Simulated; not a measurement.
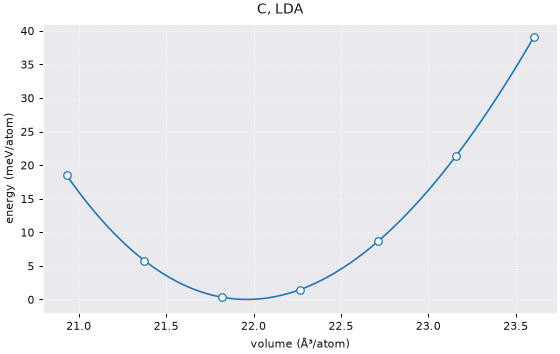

The figure shows the energy against volume for C, space group P6/mmm (No. 191).

Structure:
```cif
data_structure
_symmetry_space_group_name_H-M 'P 1'
_symmetry_Int_Tables_number 1
_cell_length_a 2.4562
_cell_length_b 2.4562
_cell_length_c 8.5238
_cell_angle_alpha 90.000
_cell_angle_beta 90.000
_cell_angle_gamma 120.000
_cell_volume 44.53
loop_
_atom_site_label
_atom_site_type_symbol
_atom_site_fract_x
_atom_site_fract_y
_atom_site_fract_z
_atom_site_occupancy
C1 C 0.66667 0.33333 0.00000 1
C2 C 0.33333 0.66667 0.00000 1
```

Computed with an electronic-structure code: all-electron LAPW DFT, no spin polarisation; energies at scaled volumes of the given cell, shape and fractions fixed, counted from the fit's minimum, third-order Birch-Murnaghan fit. Level: LDA.

- k mesh: 12×12×3
- occupations: Fermi–Dirac
- smearing width: 0.05 eV
- potentials: all electron LAPW, scalar relativistic
- program settings: basis error eV/atom 0.001

From this curve and the settings, what does the calculation give for the pressure at the same points?

The pressure falls from 5.96 GPa at volume 20.93 Å³/atom to −7.22 GPa at 23.60 Å³/atom, and changes sign near 21.97 Å³/atom.

| volume (Å³/atom) | pressure (GPa) |
| --- | --- |
| 20.93 | 5.96 |
| 21.38 | 3.23 |
| 21.82 | 0.74 |
| 22.27 | −1.53 |
| 22.71 | −3.60 |
| 23.16 | −5.49 |
| 23.60 | −7.22 |

Note: the atomic fractions, and in a volume scan the shape, are frozen while scaling, which makes layered, chain and framework solids too stiff.

Cost: the LDA equation of state behind this (2 atoms in its input) took 40 s of wall time on one thread of AMD EPYC 7R43 (Zen 3). The host was shared, so the time is rough. The program was a development build.
